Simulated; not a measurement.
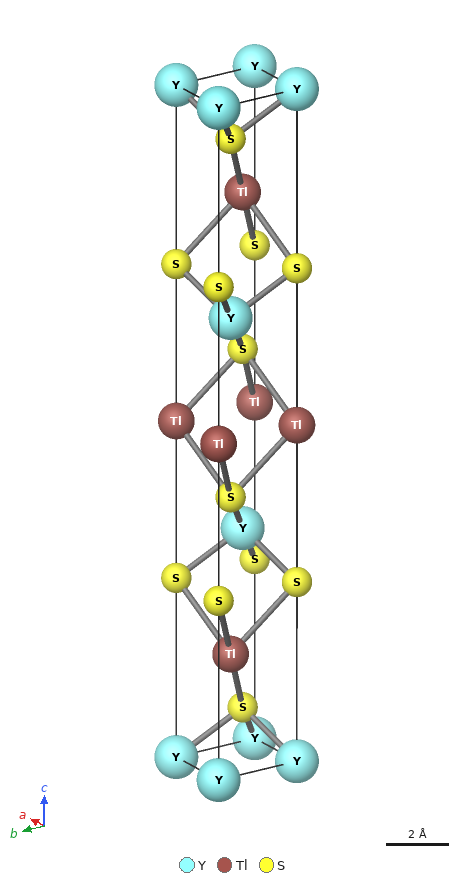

The figure gives a ball-and-stick picture of the atoms, viewed from a general direction. The outline marks the conventional unit cell.

Size of the cell: a = 3.98 Å, b = 3.98 Å, c = 22.30 Å, α = 90.00°, β = 90.00°, γ = 120.00°.

Question: Find the formula by counting the atoms in the cell.

Answer: YTlS2. The cell holds 3 Y, 3 Tl, 6 S, counting shared atoms by their share.

Question: What are the crystal system and the lattice centring?

Answer: Rhombohedral (trigonal R) lattice; the crystal system is trigonal.

Question: What is the Hermann-Mauguin symbol of the space group?

Answer: R-3m (No. 166), with Y on 3a, Tl on 3b and S on 6c.

Question: What structure family is shown?

Answer: Α-NaFeO₂ type.

Starting structure: a structure listed in the Materials Project. Earlier steps of the study may have refined or changed the cell and positions. It went into a calculation with the program.

The PBE+D3(BJ) single point behind this (4 atoms in its input) took 65 s of wall time on one thread (processor not recorded). Launch command: `dft run input.yaml --threads 1 --pin off --max-ram 2560MiB --backend cpu --events-out ev --progress --plain --runs-dir out`. The program was a development build.
